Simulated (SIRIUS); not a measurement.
**Energy of Ti along an even scaling of the cell**

System: Ti (P6₃/mmc, 2 atoms in the cell).
Method: Kohn-Sham DFT of a periodic cell, PBEsol, dojo-sr-pbesol-0.4.1-standard, no spin polarisation (SIRIUS 7.10.0).

The 7 runs differ only in the geometry, by an even scaling of the cell at fixed fractional positions. The structure derives from an entry of the Crystallography Open Database.

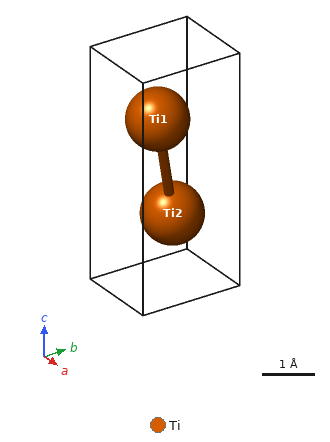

Figure 1. The structure of run 4 (ball-and-stick view of the cell of the calculation, seen slightly off an axis; atoms are numbered from 1 in the order of the input). An atom can appear more than once, as a periodic image.

**Input of run 4**
```
{
  "control": {
    "processing_unit": "cpu",
    "verbosity": 2,
    "num_bands_to_print": 20,
    "print_forces": true,
    "print_stress": true
  },
  "parameters": {
    "electronic_structure_method": "pseudopotential",
    "xc_functionals": ["XC_GGA_X_PBE_SOL", "XC_GGA_C_PBE_SOL"],
    "gk_cutoff": 9.2,
    "pw_cutoff": 18.4,
    "ngridk": [10, 10, 6],
    "shiftk": [0, 0, 0],
    "smearing": "fermi_dirac",
    "smearing_width": 0.0018374661,
    "num_bands": 20,
    "num_mag_dims": 0,
    "num_dft_iter": 100,
    "energy_tol": 1e-08,
    "density_tol": 1e-06
  },
  "iterative_solver": {
    "type": "davidson",
    "min_tolerance": 1e-09,
    "tolerance_scale": [0.1, 0.25]
  },
  "mixer": {
    "type": "anderson",
    "beta": 0.7,
    "max_history": 8
  },
  "settings": {
    "tol_ne": 1e-10,
    "pseudo_grid_cutoff": 6.5
  },
  "unit_cell": {
    "lattice_vectors": [
      [5.574692067646, 0.0, 0.0],
      [-2.787346033823, 4.827824948925, 0.0],
      [0.0, 0.0, 8.843918263249]
    ],
    "atom_coordinate_units": "lattice",
    "atom_types": ["Ti"],
    "atom_files": {
      "Ti": "Ti.json"
    },
    "atoms": {
      "Ti": [
        [0.6666666667, 0.3333333333, 0.75],
        [0.3333333333, 0.6666666667, 0.25]
      ]
    }
  }
}
```

Command:
```bash
upf_to_json Ti.upf
OMP_NUM_THREADS=1 sirius.scf --input=sirius.json --output=out.json --task=0
```

Lattice vectors (Å) and fractional positions of run 4:
```
   2.950000    0.000000    0.000000
  -1.475000    2.554775    0.000000
   0.000000    0.000000    4.680000
Ti  0.666667  0.333333  0.750000
Ti  0.333333  0.666667  0.250000
```

Run 6 differs from it as follows:
```diff
-      [5.574692067646, 0.0, 0.0],
-      [-2.787346033823, 4.827824948925, 0.0],
-      [0.0, 0.0, 8.843918263249]
+      [5.648051691795, 0.0, 0.0],
+      [-2.824025845803, 4.891356246961, 0.0],
+      [0.0, 0.0, 8.960298955068]
```

**Results, with one run withheld**

```csv
run,volume per atom (Å³),"free energy per atom, from the lowest run given (meV)",pressure (GPa)
1,16.577,0.00,1.14
2,16.930,0.22,−1.33
3,17.283,5.65,−3.59
4,17.636,15.83,−5.66
5,17.988,30.35,−7.53
6,18.341,?,?
7,18.694,70.87,−10.79
```

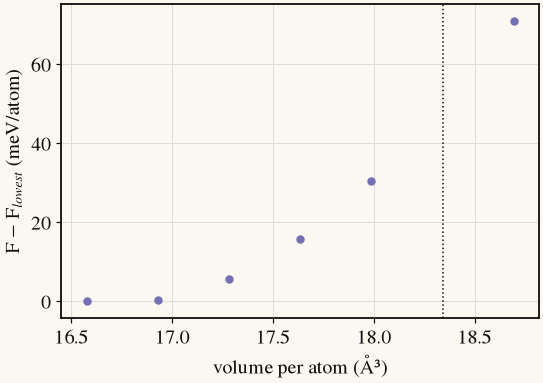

Figure 2. Free energy per atom of the runs given; the dotted line marks run 6.

Fit the runs given and predict run 6.

A cubic polynomial in V^(−2/3) (the Birch–Murnaghan form), fitted to the 6 runs given, misses them by at most 0.02 meV per atom. With x = V^(−2/3) − 0.14838 Å⁻², it reads F = 11.26 − 5352.8 x + 6.0942e+05 x² − 1.0215e+06 x³ (meV per atom). At run 6 it gives 48.81 meV per atom, and the run itself gives 48.82. The slope of the fit gives a pressure −dF/dV of −9.22 GPa there, and the run prints −9.24 GPa. The fit has its minimum at 16.739 Å³ per atom, where V d²F/dV² gives 118 GPa. Cell shape and fractional positions are held, so this is the stiffness under even scaling; the relaxed bulk modulus wasn't computed.

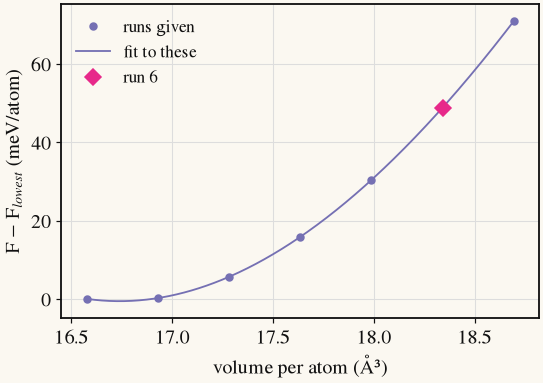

Figure 3. The fit and the withheld run.

**Some lines of the output (run 6)**
```
[...]
[find] Total energy                   :    -118.59744512 (Ha),    -237.19489025 (Ry)
[find] Free energy (E-TS)             :    -118.59818067 (Ha),    -237.19636133 (Ry)
[find] Efermi                         :       0.45705170
[find] Total energy                   :    -118.59744531 (Ha),    -237.19489061 (Ry)
[find] Free energy (E-TS)             :    -118.59818082 (Ha),    -237.19636164 (Ry)
[find] Efermi                         :       0.45705288
[find] Total energy                   :    -118.59744532 (Ha),    -237.19489064 (Ry)
[find] Free energy (E-TS)             :    -118.59818086 (Ha),    -237.19636172 (Ry)
[find] Efermi                         :       0.45705214
[find] Total energy                   :    -118.59744530 (Ha),    -237.19489060 (Ry)
[find] Free energy (E-TS)             :    -118.59818087 (Ha),    -237.19636174 (Ry)
[find] Efermi                         :       0.45704926
[find] Total energy                   :    -118.59744531 (Ha),    -237.19489062 (Ry)
[find] Efermi                         :       0.45704955
```

Run times: 7 timed runs behind this (PBEsol single point; inputs of 2 atoms) needed 66 to 89 s of wall time each (median 70 s), on one thread of Arm Neoverse V1. The hosts were shared with other jobs.
